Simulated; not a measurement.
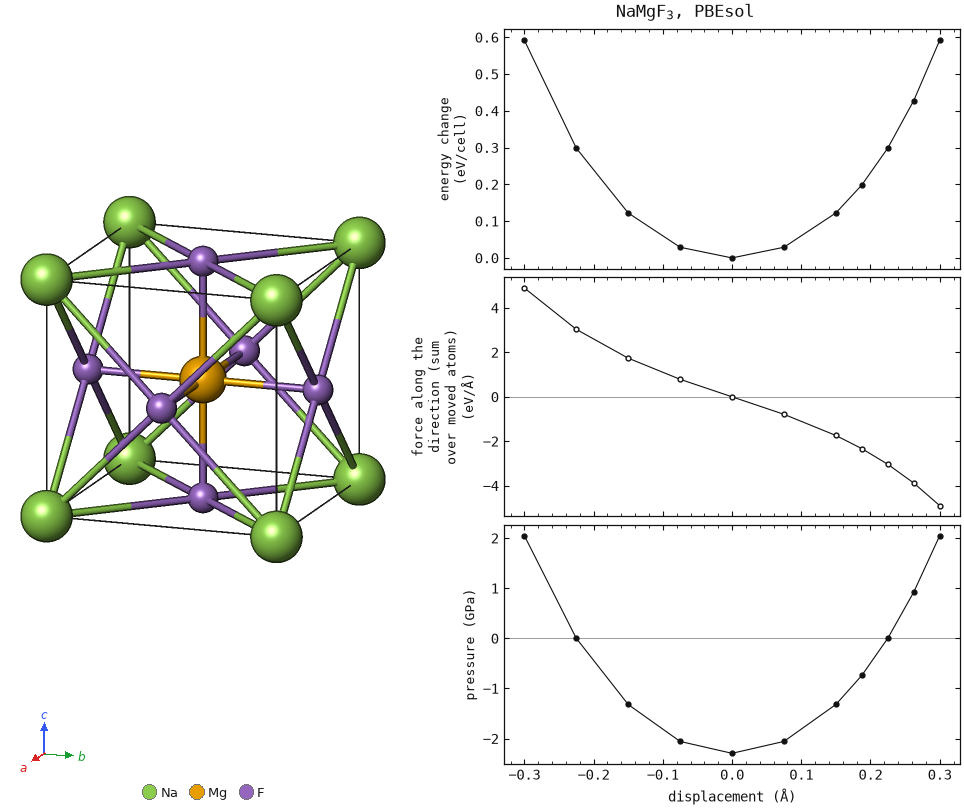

The figure shows the energy change, force along the direction (sum over moved atoms) and pressure against displacement for NaMgF₃, space group Pm-3m (No. 221). The cell is drawn beside the plot.

Starting cell:
```
CELL_PARAMETERS angstrom
3.95084 0.00000 0.00000
0.00000 3.95084 0.00000
0.00000 0.00000 3.95084
ATOMIC_POSITIONS crystal
Na 0.00000 0.00000 0.00000
Mg 0.50000 0.50000 0.50000
F 0.50000 0.50000 0.00000
F 0.50000 0.00000 0.50000
F 0.00000 0.50000 0.50000
```

How it was computed, with an electronic-structure code: all atoms of one element of a crystal moved along a line, all else fixed, by plane-wave density functional theory with PAW datasets, free energies less that of the undisturbed cell, pressure positive in compression; scalar-relativistic. Level: PBEsol, no spin polarisation.

| setting | value |
| --- | --- |
| wave cutoff | 420 eV |
| k mesh | 6×6×6 |
| occupations | Gaussian |
| smearing width | 0.05 eV |
| k shift | (0, 0, 0) (mesh steps) |
| start | as given |
| moved element | Mg |
| direction | (0, 0, −1) (Cartesian unit vector) |

The points at displacement −0.225, −0.075, 0.15 and 0.3 follow from computed ones by symmetry.

Question: Does the undistorted structure sit at the bottom of the curve?

Answer: Yes: the energy rises on both sides of the starting structure, which is therefore a minimum along this path.

Question: How does the force along the direction (sum over moved atoms) vary with displacement?

Answer: It falls from 4.90 eV/Å at displacement −0.3000 Å to −4.90 eV/Å at 0.3000 Å, and changes sign near 0.000 Å.

Note: reference crystal is not relaxed.

The computed values:

| displacement (Å) | energy change (eV/cell) | force along the direction (sum over moved atoms) (eV/Å) | pressure (GPa) |
| --- | --- | --- | --- |
| −0.3000 | 0.5918 | 4.90 | 2.048 |
| −0.2250 | 0.2986 | 3.04 | 0.001 |
| −0.1500 | 0.1222 | 1.74 | −1.320 |
| −0.0750 | 0.0290 | 0.79 | −2.057 |
| 0.0000 | 0.0000 | 0.00 | −2.294 |
| 0.0750 | 0.0290 | −0.79 | −2.057 |
| 0.1500 | 0.1222 | −1.74 | −1.320 |
| 0.1875 | 0.1983 | −2.33 | −0.740 |
| 0.2250 | 0.2986 | −3.04 | 0.001 |
| 0.2625 | 0.4278 | −3.88 | 0.922 |
| 0.3000 | 0.5918 | −4.90 | 2.048 |

Cost: 7 of the runs behind this (PBEsol single point; inputs of 5 atoms) needed 3.4 to 12 s of wall time each (median 10 s), on one thread (processor not recorded). The program was a development build.
